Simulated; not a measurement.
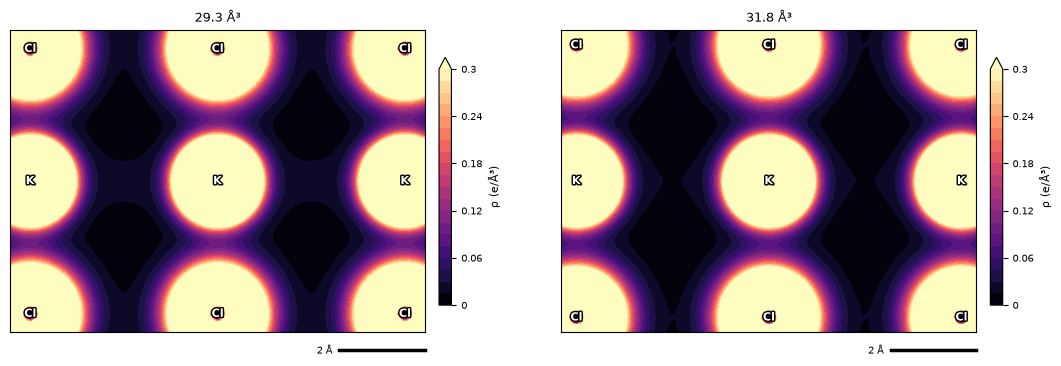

KCl. The valence charge density (pseudo) of cells scaled evenly to different volumes (given per atom above each panel), on the (011̄) plane of each (indices in the axes of the cell below), at one length scale and on one colour scale.

Theory: Kohn-Sham DFT of a periodic cell, LC-wPBE with D3(BJ), built-in PAW.

The density is the valence pseudo-density of a PAW calculation; it isn't the true density close to the nuclei.

The largest cell:

```cif
data_structure
_symmetry_space_group_name_H-M 'P 1'
_symmetry_Int_Tables_number 1
_cell_length_a 4.4793
_cell_length_b 4.4793
_cell_length_c 4.4793
_cell_angle_alpha 60.000
_cell_angle_beta 60.000
_cell_angle_gamma 60.000
_cell_volume 63.55
loop_
_atom_site_label
_atom_site_type_symbol
_atom_site_fract_x
_atom_site_fract_y
_atom_site_fract_z
_atom_site_occupancy
K1 K 0.00000 0.00000 0.00000 1
Cl1 Cl 0.50000 0.50000 0.50000 1
```

| volume (Å³/atom) | K–Cl contact in the plane (Å) | ρ at its midpoint (e/Å³) | pressure (GPa) | gap on the mesh (eV) | 
| --- | --- | --- | --- | --- |
| 29.28 | 3.082 | 0.101 | 0.1 | 12.16 | 
| 29.90 | 3.104 | ? | ? | ? | 
| 31.77 | 3.167 | 0.086 | −1.4 | 11.84 | 

**Estimate the missing row, and compare with the calculation.**

Over the known rows ln ρ falls by 1.89 per Å of K–Cl distance (the line through the two), which gives 0.097 e/Å³ at 3.104 Å; the calculation gives 0.097 e/Å³. For the pressure, a straight line in volume between the neighbouring rows gives −0.3 GPa; the calculation gives −0.3. For the gap on the mesh, a straight line in volume between the neighbouring rows gives 12.08 eV; the calculation gives 12.07.

Time and hardware: 3 timed runs behind this (LC-wPBE+D3(BJ) single point; inputs of 2 atoms) took 13 s of wall time each, on one thread of Intel Xeon Platinum 8488C (Sapphire Rapids). Launch command: `dft run input.yaml --threads 1 --pin off --max-ram 2560MiB --backend cpu --events-out ev --progress --plain --runs-dir out`. The hosts were shared, so the times are rough. The program was a development build.
